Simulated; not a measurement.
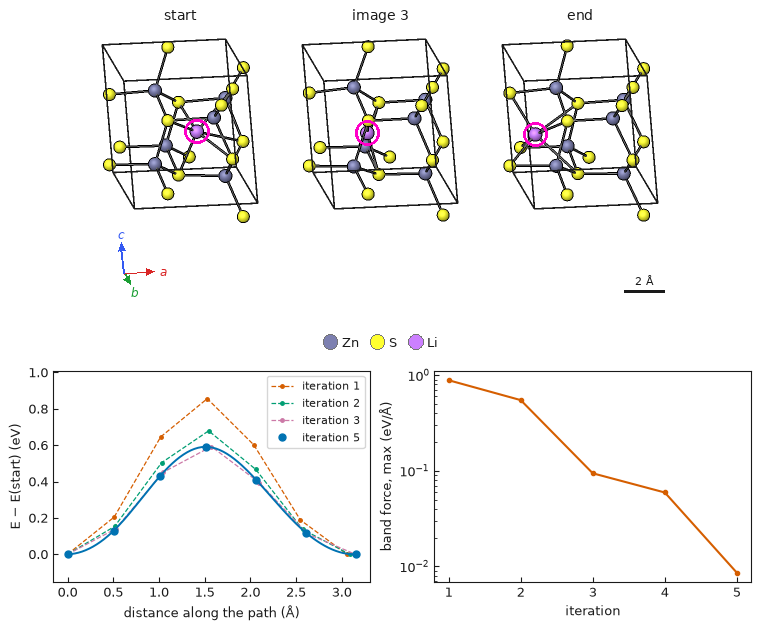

A search for the minimum-energy path of a defect cell of composition LiZn$_{6}$S$_{6}$ (cell charge +1) (13 atoms in the cell) by the nudged elastic band. Images are numbered from 0 (start) to 6 (end). The plot follows the band through its iterations. Style: ball-and-stick. Shown: the simulation cell (origin moved), from a free direction. The moving atom is ringed, with any periodic copies. Bonds to atoms that aren't drawn are left out.

The calculation used DFT PBE, scalar-relativistic, plane waves, PAW. Set-up: plane-wave cutoff 420 eV; k-point mesh 2 × 2 × 2; Gaussian smearing 0.02 eV; 5 movable images; climbing image.

**How did the profile develop, and is the result final?**

The run is converged, with reservations. The band converged in 5 iterations. The largest component of the band force went from 0.88 to 0.0086 eV/Å. The climbing image converged on the top of the path. Its curvatures weren't checked. The first iteration put the highest image at 0.86 eV. The two ends have the same energy, and the highest point, image 3, lies 0.59 eV above the start.

Limits of the set-up: the periodic images lie only 6.3 Å apart, so the values are limited by the cell's size; the cell is charged, on a uniform background, and energies carry no finite-size correction.

The PBE path search behind this (13 atoms in its input) needed 2.4 min on 4 threads of Intel Xeon at 2.5 GHz (Skylake/Cascade Lake), with a peak memory of 1.3 GiB. The command was `dft run input.yaml --threads 4 --pin off --max-ram 10240MiB --backend cpu --events-out ev --progress --plain --runs-dir out`. The host was shared, and the program was a development build.
